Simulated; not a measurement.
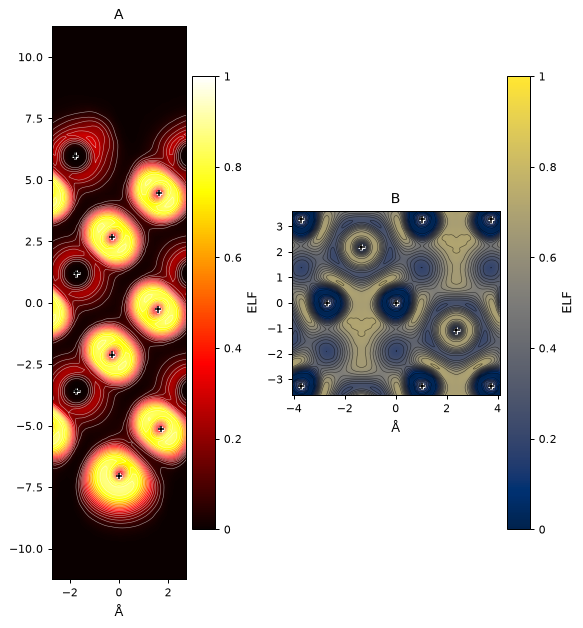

The ELF of 2 systems, each on a plane through atoms (crosses mark nuclei in the plane).

All numbers below come from an electronic-structure code, DFT PBEsol, scalar-relativistic, plane waves, PAW.

System 1: Al₆Ru, the (001) plane of the conventional cell. Space group Cmcm; a cell that goes back to a database of computed crystals (as listed there, or changed since), not necessarily the ambient phase; computed without spin polarisation.

System 2: SnO₂ (slab), the (100) plane of the calculation cell, a cut from vacuum to vacuum. 

```xyz
18
Lattice="3.2121 0.0000 0.0000 0.0000 4.7690 0.0000 0.0000 0.0000 28.7701" Properties=species:S:1:pos:R:3 pbc="T T T"
O     0.0000    1.6908    7.3470
Sn    1.6060    2.2826    8.3989
O     0.0000    3.3962    9.2551
O     1.6060    0.9298    9.9139
Sn    0.0000    4.7275   10.8078
O     1.6060    3.7930   11.7210
O     0.0000    1.4117   12.2751
Sn    1.6060    2.3427   13.1926
O     0.0000    3.2707   14.1118
O     1.6060    0.8862   14.6584
Sn    0.0000    4.7271   15.5776
O     1.6060    3.7962   16.4951
O     0.0000    1.4085   17.0492
Sn    1.6060    2.3430   17.9624
O     0.0000    3.3143   18.8562
O     1.6060    1.0117   19.5151
Sn    0.0000    4.6671   20.3713
O     1.6060    4.0753   21.4231
```

**Which map belongs to which system?**

Panel A is system 2, SnO₂: the plane holds O and Sn. Sn–O (2.07 Å): the ELF peaks at about 0.80 in the valence shell of O, 0.6 Å from its nucleus, and is about 0.25 at the midpoint; no shared electron pair shows on this line. Panel B is system 1, Al₆Ru: the plane holds Al and Ru. Al–Ru (2.56 Å): the ELF is about 0.45 at the midpoint.

Wall time of the runs: PBEsol single point (14 atoms), 33 s on 4 threads of Intel Xeon 6975P-C (Granite Rapids); PBEsol relaxation (18 atoms), 3.4 min on 2 threads of Intel Xeon Platinum 8488C (Sapphire Rapids). Launch command of the longer: `dft run input.yaml --threads 2 --pin off --max-ram 5120MiB --backend cpu --events-out ev --progress --plain --runs-dir out`. This isn't a like-for-like benchmark. The hosts were shared, so the times are rough. The program was a development build.
